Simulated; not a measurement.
# IrW (Pmma): reference runs

Aim: a first look at IrW with PBE, on the cell as given and on a disturbed one.

All numbers are computed with an electronic-structure code; they aren't measurements. Logs are shortened: lines on timing, memory, paths and dates and some standing lists are left out, and cuts for length are marked.

## Step 1: The crystal as given

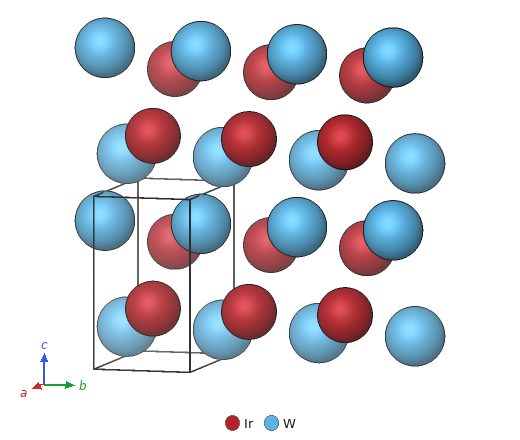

The structure, seen slightly off an axis (iridium red, tungsten blue).

## Step 2: Single point, PBE

The input, input.yaml:

```yaml
crystal:
  lattice:
    - [4.452, 0.0, 0.0]
    - [0.0, 2.76, 0.0]
    - [0.0, 0.0, 4.811]
  atoms:
    - { symbol: Ir, position: [0.75, 0.5, 0.333] }
    - { symbol: Ir, position: [0.25, 0.5, 0.667] }
    - { symbol: W, position: [0.75, 0.0, 0.833] }
    - { symbol: W, position: [0.25, 0.0, 0.167] }
hamiltonian:
  xc: pbe
  pseudopotentials: { kind: paw }
kpoints:
  mp_grid: { grid: [6, 10, 6] }
scf:
  occupations: { method: fermi_dirac, width: 0.05 }
output:
  forces: true
  stress: true
  eigenvalues: true
```

Potentials or basis: built-in PAW.

Run with:

```bash
dft run input.yaml --threads 2 --pin off --max-ram 5120MiB --backend cpu --events-out ev --progress --plain --runs-dir out
```

The program printed:

```text
Warning: RAYON_NUM_THREADS=2 ignored (pool sized by the plan → 2); use --threads N
Engine: dft, aarch64-unknown-linux-gnu
Pseudopotentials: kind: paw
Pseudopotential: Ir, paw, valence charge 17, recommended cutoff 420 eV (normal), Ir.paw
Pseudopotential: W, paw, valence charge 14, recommended cutoff 420 eV (normal), W.paw
Functional definition: PBE
  parameter kappa = 0.804
  parameter beta = 0.06672455060314922
  exchange = pbe_x(kappa = kappa, mu = beta*pi^2/3)
  correlation = pbe_c(beta = beta)
Crystal: 4 atoms, lattice volume = 59.115 Å³
Basis set: ecut = 420 eV, 1163 PW (Γ), exchange–correlation on 60×40×72 points (8 copies of the dense FFT grid, shifted against one another)
Bands: 38, of which v1, the nominal top of the filled ones, is band 31 counted from 1 (30 counted from 0)
Symmetry: 8 space group operations
Space group: Pmma (ITA 51), of the structure as read, at distance tolerance 3.9e-5 Å
k-points: 96 of 360
Non-local potential: Ir, projectors of the file, l = 0: 3, l = 1: 2, l = 2: 2, l = 3: 1
Non-local potential: W, projectors of the file, l = 0: 3, l = 1: 2, l = 2: 2, l = 3: 1
PAW form: soft (Blöchl's): semilocal exchange-correlation on the pseudo side does not see the compensation charge
PAW one-centre angular grid: Ir, 590 points (default); XC on 64 Gauss nodes
PAW one-centre angular grid: W, 590 points (default); XC on 64 Gauss nodes
Initial density: superposition of atomic densities (neutral atoms: chi_scale 0, normalization atom), corrected by the library's trained network
Initial wavefunctions: pseudopotential atomic-orbital guess
Functional: x = pbe(κ = 0.804, μ = 0.2195149727645171), c = pbe(β = 0.06672455060314922)
SCF iter   1: F=—  HF=-44641.381508 eV  |F-HF|=—  |Δ(HF+E_count)|=         —  Δρ=8.70e-3  dr2=2.33e-2  ethr=1.77e-3  ⟨swp⟩=5.6  Hψ=12388  notcnv=0  defer=13
preconditioner: auto → Kerker (q_TF=auto, 2.750 Å⁻¹)  [metal: Δε(μ)=0.002 eV  Ē_g=6.182 eV  σ=0.050 eV  W_gap=0.01  n_scr=20 (ndim 8)  ℏωp=26.5 eV  f_vac=0.000  D(μ)=3.26/eV (n_scr^D=38)]
SCF iter   2: F=—  HF=-44641.385515 eV  |F-HF|=—  |Δ(HF+E_count)|=   4.01e-3  Δρ=5.03e-3  dr2=7.60e-3  ethr=3.76e-5  ⟨swp⟩=1.9  Hψ=5069  notcnv=0  defer=67
SCF iter   3: F=—  HF=-44641.387076 eV  |F-HF|=—  |Δ(HF+E_count)|=   1.56e-3  Δρ=3.98e-4  dr2=5.68e-5  ethr=1.23e-5  ⟨swp⟩=2.4  Hψ=4749  notcnv=0  defer=67
SCF iter   4: F=—  HF=-44641.387107 eV  |F-HF|=—  |Δ(HF+E_count)|=   3.05e-5  Δρ=6.49e-5  dr2=3.16e-6  ethr=9.15e-8  ⟨swp⟩=2.0  Hψ=4937  notcnv=0  defer=67
SCF iter   5: F=—  HF=-44641.387107 eV  |F-HF|=—  |Δ(HF+E_count)|=   1.31e-7  Δρ=1.86e-5  dr2=1.74e-7  ethr=5.10e-9  ⟨swp⟩=2.4  Hψ=5287  notcnv=0  defer=67
SCF iter   6: F=-44641.387107 eV  HF=-44641.387107 eV  |F-HF|=3.51e-9  |Δ(HF+E_count)|=   2.60e-9  Δρ=3.12e-6  dr2=7.54e-9  ethr=1.61e-10  ⟨swp⟩=7.8  Hψ=12957  notcnv=0
SCF 1 converged in 6 iterations: F = -44641.387107 eV  dr2 = 7.54e-9
SCF converged after 6 iterations
Free energy (F): -44641.387107 eV
Harris-Foulkes:  -44641.387107 eV  (|F-HF|=3.51e-9)
Internal energy: -44641.361297 eV  (E = F + TS)
E sigma→0 (E₀):  -44641.374202 eV
Entropy (-TS):   -0.025810 eV (-6.453 meV/atom)
Fermi energy:    24.117004 eV
--- Per-component energies (eV) ---
  E_band       = -320.141249
  E_kinetic    = 2148.692501
  E_local      = -3405.064550  (includes V_loc(G=0)·N_el)
  E_nonlocal   = 145.360326
  E_hartree    = 1292.500219
  E_xc         = -1071.911015
  E_vxc        = -1080.638312  (∫ρ·V_xc dr)
  E_paw        = -35571.583869  (= ΣΔE_a)
  E_vpaw       = -713.491514  (= ΣTr[D̂ρ^β])
  E_aug_tail   = -0.000005  (compensation charges beyond the density's cutoff)
  E_ewald      = -8179.354904
  E_smearing   = -0.025810  (= −TS)
  E_closure    = -0.000000  (closes the sum)
  Σ components = -44641.387107   (vs F -44641.387107, Δ=0.00e0)
--- Forces (eV/Å), atoms counted from 1 ---
  atom   1  Ir     0.00000000     0.00000000    -0.87594416
  atom   2  Ir     0.00000000     0.00000000     0.87594416
  atom   3  W      0.00000000     0.00000000    -0.35382583
  atom   4  W      0.00000000     0.00000000     0.35382583
  max |Σ_I F_I| component: 0.00e0 eV/Å
--- Stress (GPa, compression-positive) ---
        8.579707       0.000000       0.000000
        0.000000       8.385701       0.000000
        0.000000       0.000000       8.973507
  P = ⅓ Tr σ = 8.6463 GPa (86.463 kbar)
--- Band table (eV; the first three rows and the last of 96) ---
  k-point 0: bands = ["-68.1586", "-68.1394", "-49.6707", "-49.6122", "-25.1769", "-25.1032", "-24.9955", "-24.9364", "-24.8735", "-24.8391", "-14.1636", "-14.0738", "-13.8268", "-13.6217", "-13.5209", "-13.4449", "14.0775", "17.1725", "17.7487", "17.9357", "18.4545", "21.3124", "21.3771", "21.6953", "21.6977", "21.9522", "22.3948", "22.6430", "22.8143", "23.0540", "23.2454", "23.8113", "24.5397", "27.0325", "27.2291", "27.7006", "28.3295", "28.5070"]
  k-point 1: bands = ["-68.1586", "-68.1394", "-49.6707", "-49.6122", "-25.1760", "-25.1006", "-24.9943", "-24.9373", "-24.8732", "-24.8393", "-14.1638", "-14.0771", "-13.8366", "-13.6218", "-13.5219", "-13.4448", "14.3544", "17.3965", "17.7418", "17.9604", "18.6462", "20.8528", "21.4528", "21.8524", "21.8882", "21.8973", "22.3624", "22.5564", "22.6659", "22.9327", "23.1427", "23.5345", "23.9198", "27.2480", "27.2812", "27.7338", "27.8040", "28.0990"]
  k-point 2: bands = ["-68.1585", "-68.1394", "-49.6708", "-49.6123", "-25.1742", "-25.0954", "-24.9920", "-24.9392", "-24.8725", "-24.8397", "-14.1641", "-14.0837", "-13.8566", "-13.6222", "-13.5239", "-13.4446", "15.1259", "17.2081", "18.0422", "18.2148", "19.1839", "20.2304", "21.3918", "21.5316", "21.6511", "22.0175", "22.3733", "22.4183", "22.6469", "22.9341", "22.9980", "23.0105", "23.5135", "25.9758", "26.3765", "26.8363", "27.2821", "28.6049"]
  k-point 95: bands = ["-68.1314", "-68.1314", "-49.5873", "-49.5873", "-25.2145", "-25.2145", "-25.1152", "-25.1152", "-24.9123", "-24.9123", "-14.2945", "-14.2945", "-14.0600", "-14.0600", "-13.6151", "-13.6151", "17.5273", "17.5273", "17.5377", "17.5377", "19.5166", "19.5166", "19.5244", "19.5244", "22.9880", "22.9880", "24.3070", "24.3070", "24.5786", "24.5786", "25.0202", "25.0202", "26.2056", "26.2056", "28.0997", "28.0997", "28.3055", "28.3055"]
```

It took 4.4 s on 2 threads of Arm Neoverse V1, shared host; peak memory 0.41 GiB.

What came out:

```yaml
Free_energy: -44641.3871 eV
Pressure: 8.6 GPa
Largest_force: 0.876 eV/Å
Band_gap_on_the_k_mesh: none (metal or under the smearing width)
```

Forces in eV/Å, atoms in the order of the input:
```
Ir   0.000  0.000 -0.876
Ir   0.000  0.000  0.876
W    0.000  0.000 -0.354
W    0.000  0.000  0.354
```

The run has no spin-orbit coupling, so splittings on Ir, W are missing.

## Step 3: Single point, PBE (atoms moved at random, drawn with an rms of 0.05 Å)

The input, input.yaml:

```yaml
crystal:
  lattice:
    - [4.452, 0.0, 0.0]
    - [0.0, 2.76, 0.0]
    - [0.0, 0.0, 4.811]
  atoms:
    - { symbol: Ir, position: [0.744903, 0.501697, 0.328341] }
    - { symbol: Ir, position: [0.248794, 0.49236, 0.657406] }
    - { symbol: W, position: [0.750641, -0.007224, 0.841432] }
    - { symbol: W, position: [0.258734, -0.007849, 0.171757] }
hamiltonian:
  xc: pbe
  pseudopotentials: { kind: paw }
kpoints:
  mp_grid: { grid: [6, 10, 6] }
scf:
  occupations: { method: fermi_dirac, width: 0.05 }
output:
  forces: true
  stress: true
  eigenvalues: true
  write_density: true
  write_potential: true
  elf: true
  volumetric_format: npy
```

Potentials or basis: built-in PAW.

Run with:

```bash
dft run input.yaml --threads 2 --pin off --max-ram 5120MiB --backend cpu --events-out ev --progress --plain --runs-dir out
```

The program printed:

```text
Warning: RAYON_NUM_THREADS=2 ignored (pool sized by the plan → 2); use --threads N
[... 9 set-up lines as earlier in the session ...]
Crystal: 4 atoms, lattice volume = 59.115 Å³
Basis set: ecut = 420 eV, 1163 PW (Γ), exchange–correlation on 60×40×72 points (8 copies of the dense FFT grid, shifted against one another)
Bands: 38, of which v1, the nominal top of the filled ones, is band 31 counted from 1 (30 counted from 0)
Symmetry: 1 space group operations
Space group: P1 (ITA 1), of the structure as read, at distance tolerance 3.9e-5 Å
k-points: 184 of 360 (time reversal used)
[... 8 set-up lines as earlier in the session ...]
SCF iter   1: F=—  HF=-44641.279098 eV  |F-HF|=—  |Δ(HF+E_count)|=         —  Δρ=8.68e-3  dr2=2.53e-2  ethr=1.77e-3  ⟨swp⟩=5.8  Hψ=23784  notcnv=0  defer=15
preconditioner: auto → Kerker (q_TF=auto, 2.750 Å⁻¹)  [metal: Δε(μ)=0.004 eV  Ē_g=6.187 eV  σ=0.050 eV  W_gap=0.02  n_scr=20 (ndim 8)  ℏωp=26.5 eV  f_vac=0.000  D(μ)=3.08/eV (n_scr^D=34)]
SCF iter   2: F=—  HF=-44641.282807 eV  |F-HF|=—  |Δ(HF+E_count)|=   3.71e-3  Δρ=5.02e-3  dr2=8.34e-3  ethr=4.08e-5  ⟨swp⟩=1.9  Hψ=9584  notcnv=0  defer=102
SCF iter   3: F=—  HF=-44641.284213 eV  |F-HF|=—  |Δ(HF+E_count)|=   1.41e-3  Δρ=4.04e-4  dr2=6.30e-5  ethr=1.34e-5  ⟨swp⟩=2.4  Hψ=9291  notcnv=0  defer=102
SCF iter   4: F=—  HF=-44641.284241 eV  |F-HF|=—  |Δ(HF+E_count)|=   2.79e-5  Δρ=6.94e-5  dr2=3.74e-6  ethr=1.02e-7  ⟨swp⟩=2.0  Hψ=9520  notcnv=0  defer=102
SCF iter   5: F=—  HF=-44641.284241 eV  |F-HF|=—  |Δ(HF+E_count)|=   2.12e-7  Δρ=2.01e-5  dr2=2.09e-7  ethr=6.04e-9  ⟨swp⟩=2.4  Hψ=10798  notcnv=0  defer=102
SCF iter   6: F=-44641.284241 eV  HF=-44641.284241 eV  |F-HF|=4.71e-9  |Δ(HF+E_count)|=  3.27e-10  Δρ=3.39e-6  dr2=9.30e-9  ethr=1.61e-10  ⟨swp⟩=11.8  Hψ=44063  notcnv=0
SCF 1 converged in 6 iterations: F = -44641.284241 eV  dr2 = 9.30e-9
SCF converged after 6 iterations
Free energy (F): -44641.284241 eV
Harris-Foulkes:  -44641.284241 eV  (|F-HF|=4.71e-9)
Internal energy: -44641.259200 eV  (E = F + TS)
E sigma→0 (E₀):  -44641.271720 eV
Entropy (-TS):   -0.025041 eV (-6.260 meV/atom)
Fermi energy:    24.105445 eV
--- Per-component energies (eV) ---
  E_band       = -320.131347
  E_kinetic    = 2149.203994
  E_local      = -3416.446546  (includes V_loc(G=0)·N_el)
  E_nonlocal   = 145.571358
  E_hartree    = 1297.959543
  E_xc         = -1072.008371
  E_vxc        = -1080.769135  (∫ρ·V_xc dr)
  E_paw        = -35571.683893  (= ΣΔE_a)
  E_vpaw       = -713.609971  (= ΣTr[D̂ρ^β])
  E_aug_tail   = -0.000003  (compensation charges beyond the density's cutoff)
  E_ewald      = -8173.855282
  E_smearing   = -0.025041  (= −TS)
  E_closure    = 0.000000  (closes the sum)
  Σ components = -44641.284241   (vs F -44641.284241, Δ=0.00e0)
--- Forces (eV/Å), atoms counted from 1 ---
  atom   1  Ir     0.64049538    -0.23080517    -0.26491114
  atom   2  Ir    -0.01248343     0.02573448     1.82631311
  atom   3  W     -0.01188798     0.08319314    -1.28552501
  atom   4  W     -0.61612785     0.12187657    -0.27587523
  max |Σ_I F_I| component: 3.88e-6 eV/Å
--- Stress (GPa, compression-positive) ---
        9.699544      -0.167504      -0.314972
       -0.167504       8.832499      -0.458713
       -0.314972      -0.458713      10.141328
  P = ⅓ Tr σ = 9.5578 GPa (95.578 kbar)
--- Band table (eV; the first three rows and the last of 184) ---
  k-point 0: bands = ["-68.1814", "-68.1203", "-49.6664", "-49.5895", "-25.1932", "-25.1179", "-24.9981", "-24.9241", "-24.8970", "-24.8162", "-14.1695", "-14.0656", "-13.8159", "-13.5948", "-13.5162", "-13.4311", "14.0782", "17.1573", "17.7495", "17.9570", "18.4855", "21.2451", "21.3590", "21.6839", "21.7196", "21.8434", "22.3579", "22.6632", "22.7962", "23.1211", "23.2660", "23.7948", "24.5608", "27.0834", "27.1766", "27.7009", "28.3693", "28.5138"]
  k-point 1: bands = ["-68.1814", "-68.1203", "-49.6665", "-49.5896", "-25.1923", "-25.1155", "-24.9967", "-24.9248", "-24.8969", "-24.8163", "-14.1699", "-14.0690", "-13.8255", "-13.5951", "-13.5171", "-13.4310", "14.3549", "17.3794", "17.7526", "17.9744", "18.6719", "20.8010", "21.4317", "21.7802", "21.8513", "21.8804", "22.3957", "22.5176", "22.6606", "23.0020", "23.1508", "23.5262", "23.9435", "27.1449", "27.3118", "27.7710", "27.8397", "28.1663"]
  k-point 2: bands = ["-68.1814", "-68.1203", "-49.6666", "-49.5897", "-25.1907", "-25.1107", "-24.9941", "-24.9264", "-24.8965", "-24.8164", "-14.1706", "-14.0753", "-13.8450", "-13.5956", "-13.5191", "-13.4309", "15.1252", "17.2263", "17.9845", "18.2674", "19.1891", "20.1697", "21.3676", "21.5095", "21.6203", "22.0601", "22.3364", "22.4263", "22.7097", "22.8941", "22.9212", "23.0420", "23.5330", "26.0487", "26.4040", "26.8556", "27.2249", "28.6099"]
  k-point 183: bands = ["-68.1620", "-68.1046", "-49.5971", "-49.5504", "-25.2527", "-25.1776", "-25.1388", "-25.1208", "-24.9167", "-24.8999", "-14.3008", "-14.2711", "-14.0730", "-14.0438", "-13.6265", "-13.5666", "17.5026", "17.5300", "17.5380", "17.5615", "19.3546", "19.3995", "19.6542", "19.6745", "22.9061", "23.1130", "24.1069", "24.3791", "24.4119", "24.6769", "24.9999", "25.0888", "26.1454", "26.2849", "27.9907", "28.2035", "28.2156", "28.4436"]
```

rho_z.tsv:

```text
# z_ang	rho[e/angstrom^3]
# format = dft-planar-average/11
# lattice	4.452000000	0.000000000	0.000000000
# lattice	0.000000000	2.760000000	0.000000000
# lattice	0.000000000	0.000000000	4.811000000
# sites	4
# site	77	3.316308156	1.384683720	1.579648551
# site	77	1.107630888	1.358913600	3.162780266
# site	74	3.341853732	-0.019938240	4.048129352
# site	74	1.151883768	-0.021663240	0.826322927
0.000000	5.007398e-1
0.133639	5.308575e-1
0.267278	6.442513e-1
0.400917	7.971754e-1
0.534556	9.401131e-1
0.668194	1.051640e0
[... 28 lines left out ...]
4.543722	6.941183e-1
4.677361	5.645320e-1
```

v_z.tsv:

```text
# z_ang	v_es[eV]	v_tot[eV]
# format = dft-planar-average/11
# xc	pbe
# density_cutoff_ev	1680
# datasets	Ir=:simpson_from_first_knot:soft	W=:simpson_from_first_knot:soft
# lattice	4.452000000	0.000000000	0.000000000
# lattice	0.000000000	2.760000000	0.000000000
# lattice	0.000000000	0.000000000	4.811000000
# sites	4
# site	77	3.316308156	1.384683720	1.579648551
# site	77	1.107630888	1.358913600	3.162780266
# site	74	3.341853732	-0.019938240	4.048129352
# site	74	1.151883768	-0.021663240	0.826322927
0.000000	1.700210e1	4.922464e0
0.133639	1.671479e1	4.485651e0
0.267278	1.559746e1	2.878462e0
0.400917	1.396152e1	5.717429e-1
0.534556	1.213329e1	-1.920841e0
0.668194	1.015986e1	-4.517304e0
[... 28 lines left out ...]
4.543722	1.514052e1	2.325161e0
4.677361	1.640679e1	4.107595e0
```

Wall time 22 s (2 threads of Arm Neoverse V1, shared host); peak memory 0.54 GiB.

Results:

| Quantity | Value |
| --- | --- |
| Free energy | -44641.2842 eV |
| Pressure | 9.6 GPa |
| Largest force | 1.827 eV/Å |
| Band gap on the k mesh | none (metal or under the smearing width) |

Forces in eV/Å, atoms in the order of the input:
```
Ir   0.640 -0.231 -0.265
Ir  -0.012  0.026  1.826
W   -0.012  0.083 -1.286
W   -0.616  0.122 -0.276
```

Levels at points of the mesh, in eV from the Fermi level:
| k point | band 28 | band 29 | band 30 | band 31 | band 32 | band 33 | band 34 | band 35 |
| --- | --- | --- | --- | --- | --- | --- | --- | --- |
| (0.00, 0.00, 0.00) | -1.44 | -1.31 | -0.98 | -0.84 | -0.31 | 0.46 | 2.98 | 3.07 |
| (0.00, 0.00, -0.50) | -1.60 | -1.40 | -1.23 | -0.98 | -0.95 | -0.76 | 1.20 | 1.81 |
| (0.00, -0.50, 0.00) | -1.36 | -1.24 | -0.76 | -0.23 | 1.44 | 2.45 | 2.56 | 3.09 |
| (0.00, -0.50, -0.50) | -1.05 | -0.94 | -0.49 | 1.96 | 2.18 | 2.48 | 4.16 | 4.21 |
| (-0.50, 0.00, 0.00) | -1.94 | -1.03 | -0.85 | 0.42 | 0.63 | 1.54 | 1.85 | 2.58 |
| (-0.50, 0.00, -0.50) | -1.89 | -1.79 | -1.72 | -1.02 | -0.78 | 1.51 | 1.57 | 1.87 |
| (-0.50, -0.50, 0.00) | -2.00 | -1.61 | -1.13 | -0.19 | 0.04 | 2.01 | 2.03 | 3.99 |
| (-0.50, -0.50, -0.50) | 0.27 | 0.31 | 0.57 | 0.89 | 0.98 | 2.04 | 2.18 | 3.89 |

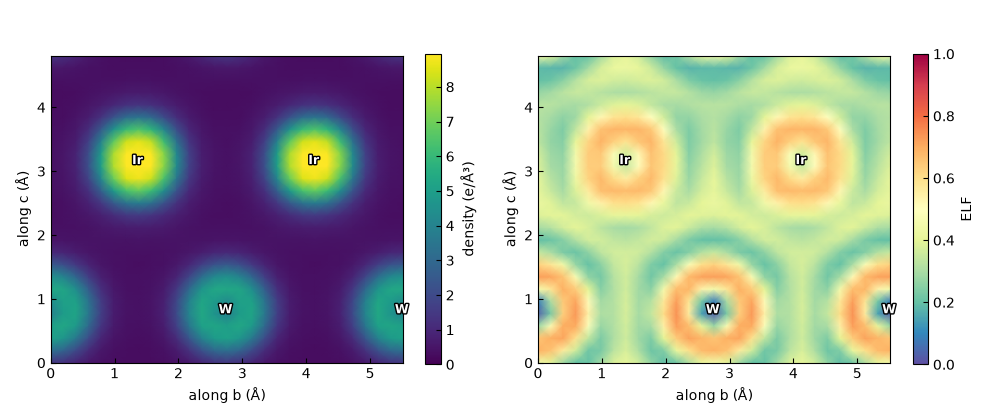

Density (left) and ELF (right) in the bc plane at x = 0.249 (fractional), which holds Ir and W. Only atoms in the plane are labelled. Both are smooth PAW fields of the valence electrons: close to the nuclei they are not physical.

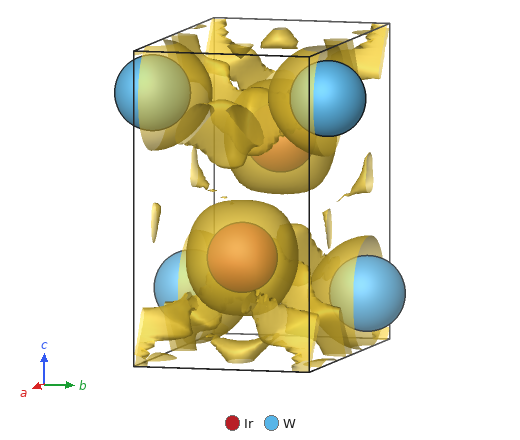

Surface of ELF = 0.40, just under the lower of the main maxima, in one cell; it is cut at the cell's faces.

The highest ELF values outside the cores: 0.45 between the atoms, 1.6 Å from Ir.
